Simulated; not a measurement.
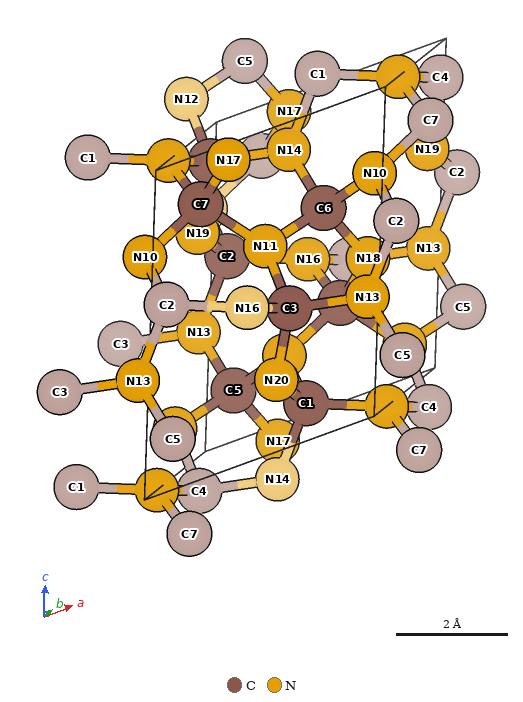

**Figure 1.** The structure (ball-and-stick view of the cell of the calculation, seen slightly off an axis; neighbours outside the cell are drawn fainter; atoms are numbered from 1 in the order of the input). Near neighbours in the crystal (not all of them lie inside the picture): C has 4 N at 1.44 to 1.49 Å; N has 3 C at 1.45 to 1.49 Å; N has 2 C at 1.44 Å.

## What a change does: single-point calculation on C₂N₃

System: C₂N₃ (20 atoms in the cell).
Method of run 1: DFT PBE, scalar-relativistic, plane waves, PAW, spin-polarised.

The structure derives from a Materials Project entry. Text and figures count atoms from 1; the logs count them from 0 in places.

## The input, run 1
```yaml
crystal:
  lattice:
    - [0.0, 4.464879951, 0.0]
    - [3.7924860495, 2.2324399755, -4.000469984]
    - [-3.7924860495, 2.2324399755, -4.000469984]
  atoms:
    - { symbol: C, position: [0.5889230184, 0.4197294434, 0.0822334833] }
    - { symbol: C, position: [0.0889230184, 0.9197294434, 0.5822334833] }
    - { symbol: C, position: [0.5889230184, 0.0822334833, 0.4197294434] }
    - { symbol: C, position: [0.0889230184, 0.5822334833, 0.9197294434] }
    - { symbol: C, position: [0.1591140549, 0.8322334833, 0.1697294434] }
    - { symbol: C, position: [0.6591140549, 0.3322334833, 0.6697294434] }
    - { symbol: C, position: [0.1591140549, 0.1697294434, 0.8322334833] }
    - { symbol: C, position: [0.6591140549, 0.6697294434, 0.3322334833] }
    - { symbol: "N", position: [0.4323352666, 0.6257160028, 0.2360031645] }
    - { symbol: "N", position: [0.9323352666, 0.1257160028, 0.7360031645] }
    - { symbol: "N", position: [0.4323352666, 0.2360031645, 0.6257160028] }
    - { symbol: "N", position: [0.9323352666, 0.7360031645, 0.1257160028] }
    - { symbol: "N", position: [0.9559455662, 0.9860031645, 0.3757160028] }
    - { symbol: "N", position: [0.4559455662, 0.4860031645, 0.8757160028] }
    - { symbol: "N", position: [0.9559455662, 0.3757160028, 0.9860031645] }
    - { symbol: "N", position: [0.4559455662, 0.8757160028, 0.4860031645] }
    - { symbol: "N", position: [0.3296866775, 0.955317906, 0.955317906], spin: 0.46 }
    - { symbol: "N", position: [0.8296866775, 0.455317906, 0.455317906], spin: 0.46 }
    - { symbol: "N", position: [0.0096775104, 0.705317906, 0.705317906], spin: 0.46 }
    - { symbol: "N", position: [0.5096775104, 0.205317906, 0.205317906], spin: 0.46 }
  symmetry: { detect: false }
basis:
  ecutwfc: 420
kpoints:
  mp_grid: { grid: [4, 4, 4], shift: [0.5, 0.5, 0.5] }
hamiltonian:
  xc: pbe
scf:
  occupations: { method: gaussian, width: 0.1 }
output:
  forces: true
  stress: true
  eigenvalues: true
  populations: true
magnetization:
  spin_polarized: true
```

Launched with:
```bash
dft run input.yaml --threads 4 --pin off --max-ram 9216MiB --backend cpu --events-out ev --progress --plain --runs-dir out
```

Hardware: 4 threads of Arm Neoverse V1, 24 GiB of memory available, shared host.

## Output, shortened to warnings, some set-up lines, iterations and results (run 1)
```
Basis set: ecut = 420 eV, 2647 PW (Γ), exchange–correlation on 60×80×80 points (8 copies of the dense FFT grid, shifted against one another)
Symmetry: 1 space group operations
k-points: 32 of 64 (time reversal used)
Initial density: superposition of atomic densities (chi_scale 0.1, normalization cell)
[...]
SCF iter   1: F=—  HF=-6604.905356 eV  |F-HF|=—  |Δ(HF+E_count)|=         —  Δρ=7.87e-2 (↑7.87e-2 ↓7.18e-2)  dr2=1.95e1  dr2_m=2.72e-1  M=2.326 μB ∫|m|=2.363 μB  β_m=1.00  …
SCF iter   2: F=—  HF=-6601.478441 eV  |F-HF|=—  |Δ(HF+E_count)|=    3.43e0  Δρ=5.41e-2 (↑5.41e-2 ↓4.63e-2)  dr2=8.06e0  dr2_m=1.69e-1  M=3.146 μB ∫|m|=3.184 μB  β_m=1.00  …
SCF iter   3: F=—  HF=-6599.559762 eV  |F-HF|=—  |Δ(HF+E_count)|=    1.92e0  Δρ=1.96e-2 (↑1.93e-2 ↓1.96e-2)  dr2=1.09e0  dr2_m=3.29e-2  M=3.526 μB ∫|m|=3.583 μB  β_m=1.00  …
SCF iter   4: F=—  HF=-6599.444644 eV  |F-HF|=—  |Δ(HF+E_count)|=   1.15e-1  Δρ=5.60e-3 (↑4.96e-3 ↓5.60e-3)  dr2=6.96e-2  dr2_m=9.54e-3  M=3.721 μB ∫|m|=3.802 μB  β_m=1.00  …
SCF iter   5: F=—  HF=-6599.491535 eV  |F-HF|=—  |Δ(HF+E_count)|=   4.69e-2  Δρ=3.92e-3 (↑3.50e-3 ↓3.92e-3)  dr2=2.65e-2  dr2_m=2.20e-3  M=3.809 μB ∫|m|=3.906 μB  β_m=1.00  …
SCF iter   6: F=—  HF=-6599.540007 eV  |F-HF|=—  |Δ(HF+E_count)|=   4.85e-2  Δρ=1.22e-3 (↑1.22e-3 ↓1.06e-3)  dr2=3.99e-3  dr2_m=3.77e-4  M=3.840 μB ∫|m|=3.950 μB  β_m=0.30  …
SCF iter   7: F=—  HF=-6599.553585 eV  |F-HF|=—  |Δ(HF+E_count)|=   1.36e-2  Δρ=9.35e-4 (↑9.35e-4 ↓7.98e-4)  dr2=1.51e-3  dr2_m=4.49e-4  M=3.856 μB ∫|m|=3.969 μB  β_m=0.65  …
SCF iter   8: F=—  HF=-6599.568880 eV  |F-HF|=—  |Δ(HF+E_count)|=   1.53e-2  Δρ=4.70e-4 (↑4.67e-4 ↓4.70e-4)  dr2=3.14e-4  dr2_m=1.89e-4  M=3.895 μB ∫|m|=4.019 μB  β_m=0.75  …
SCF iter   9: F=—  HF=-6599.569205 eV  |F-HF|=—  |Δ(HF+E_count)|=   3.25e-4  Δρ=2.62e-4 (↑1.82e-4 ↓2.62e-4)  dr2=1.26e-4  dr2_m=3.87e-5  M=3.906 μB ∫|m|=4.035 μB  β_m=0.87  …
SCF iter  10: F=—  HF=-6599.569256 eV  |F-HF|=—  |Δ(HF+E_count)|=   5.14e-5  Δρ=1.28e-4 (↑7.33e-5 ↓1.28e-4)  dr2=5.49e-5  dr2_m=2.49e-6  M=3.910 μB ∫|m|=4.041 μB  β_m=0.76  …
SCF iter  11: F=—  HF=-6599.569227 eV  |F-HF|=—  |Δ(HF+E_count)|=   2.87e-5  Δρ=2.20e-5 (↑1.97e-5 ↓2.20e-5)  dr2=1.83e-6  dr2_m=1.52e-7  M=3.911 μB ∫|m|=4.043 μB  β_m=0.88  …
SCF iter  12: F=—  HF=-6599.569228 eV  |F-HF|=—  |Δ(HF+E_count)|=   5.82e-7  Δρ=7.19e-6 (↑5.59e-6 ↓7.19e-6)  dr2=1.72e-7  dr2_m=2.60e-8  M=3.911 μB ∫|m|=4.043 μB  β_m=0.94  …
SCF iter  13: F=-6599.569228 eV  HF=-6599.569228 eV  |F-HF|=1.26e-8  |Δ(HF+E_count)|=   6.54e-8  Δρ=2.39e-6 (↑2.39e-6 ↓2.21e-6)  dr2=2.91e-8  dr2_m=9.74e-10  M=3.911 μB …
SCF 1 converged in 13 iterations: F = -6599.569228 eV  dr2 = 2.91e-8
SCF converged after 13 iterations
Magnetization: 3.9107 μB (47.9553 up, 44.0447 down)
Absolute magnetization: 4.0431 μB (∫|ρ↑−ρ↓|, with the PAW one-centre terms)
Spin contamination: 0.0170 ħ² per cell (⟨S²⟩ above its minimum at these occupations)
Per-site moments (μB) at R_I (Å): [(-0.0034586370336784343, 0.5953139762017902), (-0.003458571534247955, 0.59531397620179), (-0.0034586499974736448, 0.5953139762017902), (-0.003458584052409088, 0.59531397620179), (-0.0035749885570247612, 0.595313976130617), (-0.003574977408321765, …
Free energy (F): -6599.569228 eV
Harris-Foulkes:  -6599.569228 eV  (|F-HF|=1.26e-8)
Internal energy: -6599.557913 eV  (E = F + TS)
E sigma→0 (E₀):  -6599.563571 eV
Entropy (-TS):   -0.011315 eV (-0.566 meV/atom)
Fermi energy:    9.612135 eV
--- Per-component energies (eV) ---
  E_band       = 14.969618
  E_kinetic    = 2307.877720
  E_local      = -3180.478212  (includes V_loc(G=0)·N_el)
  E_nonlocal   = 759.922729
  E_hartree    = 897.685706
  E_xc         = -1097.931296
  E_vxc        = -1383.874990  (∫ρ·V_xc dr)
  E_paw        = -2322.196232  (= ΣΔE_a)
  E_vpaw       = -283.854120  (= ΣTr[D̂ρ^β])
  E_aug_tail   = 0.001353  (compensation charges beyond the density's cutoff)
  E_ewald      = -3964.439682
  E_smearing   = -0.011315  (= −TS)
  E_closure    = 0.000000  (closes the sum)
  Σ components = -6599.569228   (vs F -6599.569228, Δ=0.00e0)
--- Forces (eV/Å), atoms counted from 1 ---
  atom   1  C      0.00378364     0.00213681     0.00540775
  atom   2  C      0.00379659     0.00214151     0.00540468
  atom   3  C     -0.00378381     0.00213635     0.00540648
  atom   4  C     -0.00379675     0.00214105     0.00540340
  atom   5  C      0.00649830     0.00033439     0.00078798
  atom   6  C      0.00649869     0.00033392     0.00078823
  atom   7  C     -0.00649792     0.00033533     0.00078740
  atom   8  C     -0.00649829     0.00033483     0.00078767
  atom   9  N     -0.00563860    -0.00835938     0.00472213
  atom  10  N     -0.00563851    -0.00835985     0.00472184
  atom  11  N      0.00563709    -0.00835859     0.00472299
[...]
```

For run 2 the input was changed thus:
```diff
-  symmetry: { detect: false }
-  occupations: { method: gaussian, width: 0.1 }
+  occupations: { method: fermi_dirac, width: 0.1034 }
```

What does this change do to the results?

The total energy of run 2 is 0.5 meV per atom higher, which measures the change of settings and not a stability. The net moment of the cell goes from 3.91 to 3.70 μB. The pressure goes from 0.00 to −0.16 GPa. The largest force goes from 0.024 to 0.071 eV/Å. The number of SCF iterations is the same. The irreducible k-points go from 32 to 20. On the same kind of shared host run 2 took about 0.64 times as long.

## Output, shortened to warnings, some set-up lines, iterations and results (run 2)
```
Warning: crystal.symmetry: narrowed to the stabiliser of the k-point mesh — unitary ops 8 → 4; excluded 4 operations that carry a point of the 4×4×4 mesh (shift [0.5, 0.5, 0.5]) off the mesh (the run samples exactly the mesh kpoints.mp_grid names, as under crystal.symmetry.detect: false, and its converged state has the mesh's symmetry, not the crystal's; ε∞, the Born charges and the force …
Basis set: ecut = 420 eV, 2647 PW (Γ), exchange–correlation on 60×80×80 points (8 copies of the dense FFT grid, shifted against one another)
Symmetry: 4 space group operations
k-points: 20 of 64 (time reversal used)
Initial density: superposition of atomic densities (chi_scale 0.1, normalization cell)
[...]
SCF iter   1: F=—  HF=-6605.037713 eV  |F-HF|=—  |Δ(HF+E_count)|=         —  Δρ=7.72e-2 (↑7.72e-2 ↓7.26e-2)  dr2=1.95e1  dr2_m=2.03e-1  M=2.049 μB ∫|m|=2.093 μB  β_m=1.00  …
SCF iter   2: F=—  HF=-6601.545815 eV  |F-HF|=—  |Δ(HF+E_count)|=    3.49e0  Δρ=5.23e-2 (↑5.23e-2 ↓4.64e-2)  dr2=8.00e0  dr2_m=1.01e-1  M=2.636 μB ∫|m|=2.680 μB  β_m=1.00  …
SCF iter   3: F=—  HF=-6599.614149 eV  |F-HF|=—  |Δ(HF+E_count)|=    1.93e0  Δρ=1.93e-2 (↑1.91e-2 ↓1.93e-2)  dr2=1.07e0  dr2_m=2.88e-2  M=3.016 μB ∫|m|=3.069 μB  β_m=1.00  …
SCF iter   4: F=—  HF=-6599.492493 eV  |F-HF|=—  |Δ(HF+E_count)|=   1.22e-1  Δρ=5.83e-3 (↑5.04e-3 ↓5.83e-3)  dr2=5.58e-2  dr2_m=1.42e-2  M=3.292 μB ∫|m|=3.361 μB  β_m=1.00  …
SCF iter   5: F=—  HF=-6599.534926 eV  |F-HF|=—  |Δ(HF+E_count)|=   4.24e-2  Δρ=4.33e-3 (↑3.58e-3 ↓4.33e-3)  dr2=2.66e-2  dr2_m=5.56e-3  M=3.456 μB ∫|m|=3.540 μB  β_m=1.00  …
SCF iter   6: F=—  HF=-6599.580332 eV  |F-HF|=—  |Δ(HF+E_count)|=   4.54e-2  Δρ=1.70e-3 (↑1.70e-3 ↓1.53e-3)  dr2=4.51e-3  dr2_m=1.59e-3  M=3.541 μB ∫|m|=3.637 μB  β_m=0.30  …
SCF iter   7: F=—  HF=-6599.594113 eV  |F-HF|=—  |Δ(HF+E_count)|=   1.38e-2  Δρ=1.39e-3 (↑1.39e-3 ↓1.38e-3)  dr2=1.78e-3  dr2_m=1.68e-3  M=3.569 μB ∫|m|=3.669 μB  β_m=0.65  …
SCF iter   8: F=—  HF=-6599.611279 eV  |F-HF|=—  |Δ(HF+E_count)|=   1.72e-2  Δρ=8.11e-4 (↑7.94e-4 ↓8.11e-4)  dr2=4.30e-4  dr2_m=6.57e-4  M=3.650 μB ∫|m|=3.765 μB  β_m=0.79  …
SCF iter   9: F=—  HF=-6599.612122 eV  |F-HF|=—  |Δ(HF+E_count)|=   8.44e-4  Δρ=4.06e-4 (↑2.44e-4 ↓4.06e-4)  dr2=2.05e-4  dr2_m=9.95e-5  M=3.685 μB ∫|m|=3.808 μB  β_m=0.90  …
SCF iter  10: F=—  HF=-6599.612224 eV  |F-HF|=—  |Δ(HF+E_count)|=   1.01e-4  Δρ=3.48e-5 (↑3.48e-5 ↓3.03e-5)  dr2=5.58e-6  dr2_m=1.99e-7  M=3.697 μB ∫|m|=3.824 μB  β_m=0.95  …
SCF iter  11: F=—  HF=-6599.612200 eV  |F-HF|=—  |Δ(HF+E_count)|=   2.33e-5  Δρ=2.24e-5 (↑1.79e-5 ↓2.24e-5)  dr2=2.00e-6  dr2_m=1.06e-7  M=3.698 μB ∫|m|=3.825 μB  β_m=0.90  …
SCF iter  12: F=—  HF=-6599.612200 eV  |F-HF|=—  |Δ(HF+E_count)|=   1.32e-8  Δρ=1.31e-5 (↑7.97e-6 ↓1.31e-5)  dr2=5.73e-7  dr2_m=3.42e-8  M=3.698 μB ∫|m|=3.825 μB  β_m=0.86  …
SCF iter  13: F=-6599.612200 eV  HF=-6599.612200 eV  |F-HF|=2.17e-8  |Δ(HF+E_count)|=   4.04e-9  Δρ=4.07e-6 (↑3.00e-6 ↓4.07e-6)  dr2=6.04e-8  dr2_m=1.89e-9  M=3.698 μB …
SCF 1 converged in 13 iterations: F = -6599.612200 eV  dr2 = 6.04e-8
SCF converged after 13 iterations
Magnetization: 3.6975 μB (47.8488 up, 44.1512 down)
Absolute magnetization: 3.8251 μB (∫|ρ↑−ρ↓|, with the PAW one-centre terms)
Spin contamination: 0.0299 ħ² per cell (⟨S²⟩ above its minimum at these occupations)
Per-site moments (μB) at R_I (Å): [(-0.003459898460907335, 0.5953139761662037), (-0.0034598984609073248, 0.5953139761662035), (-0.003459898460907307, 0.5953139761662037), (-0.003459898460907298, 0.5953139761662035), (-0.003497413968254324, 0.5953139761662035), (-0.0034974139682543213, …
Free energy (F): -6599.612200 eV
Harris-Foulkes:  -6599.612200 eV  (|F-HF|=2.17e-8)
Internal energy: -6599.494678 eV  (E = F + TS)
E sigma→0 (E₀):  -6599.553439 eV
Entropy (-TS):   -0.117522 eV (-5.876 meV/atom)
Fermi energy:    9.665874 eV
--- Per-component energies (eV) ---
  E_band       = 14.743905
  E_kinetic    = 2307.570375
  E_local      = -3179.917341  (includes V_loc(G=0)·N_el)
  E_nonlocal   = 759.838534
  E_hartree    = 897.335803
  E_xc         = -1097.783395
  E_vxc        = -1383.691124  (∫ρ·V_xc dr)
  E_paw        = -2322.100325  (= ΣΔE_a)
  E_vpaw       = -283.724057  (= ΣTr[D̂ρ^β])
  E_aug_tail   = 0.001353  (compensation charges beyond the density's cutoff)
  E_ewald      = -3964.439682
  E_smearing   = -0.117522  (= −TS)
  E_closure    = 0.000000  (closes the sum)
  Σ components = -6599.612200   (vs F -6599.612200, Δ=0.00e0)
--- Forces (eV/Å), atoms counted from 1 ---
  atom   1  C     -0.06060530    -0.02870985     0.02477227
  atom   2  C     -0.06060530    -0.02870985     0.02477227
  atom   3  C      0.06060530    -0.02870985     0.02477227
  atom   4  C      0.06060530    -0.02870985     0.02477227
  atom   5  C      0.05856759     0.02658533     0.02151326
  atom   6  C      0.05856759     0.02658533     0.02151326
  atom   7  C     -0.05856759     0.02658533     0.02151326
  atom   8  C     -0.05856759     0.02658533     0.02151326
  atom   9  N      0.03649601    -0.01613271     0.00676717
  atom  10  N      0.03649601    -0.01613271     0.00676717
  atom  11  N     -0.03649601    -0.01613271     0.00676717
[...]
```

## The two runs side by side

```csv
quantity,run 1,run 2
outcome,converged,converged
free energy per atom (eV),−329.9785,−329.9806
"energy per atom, smearing taken to zero (eV)",−329.9782,−329.9777
gap on the mesh (eV),0.00,0.00
net moment of the cell (μB),3.91,3.70
absolute moment of the cell (μB),4.04,3.83
pressure (GPa),0.00,−0.16
largest force (eV/Å),0.024,0.071
SCF iterations,13,13
irreducible k-points,32,20
plane waves at Γ,2647,2647
wall time (shared host),32 s,21 s
```

For run 2: Warnings: the k-point mesh lowers the symmetry that the run can use.
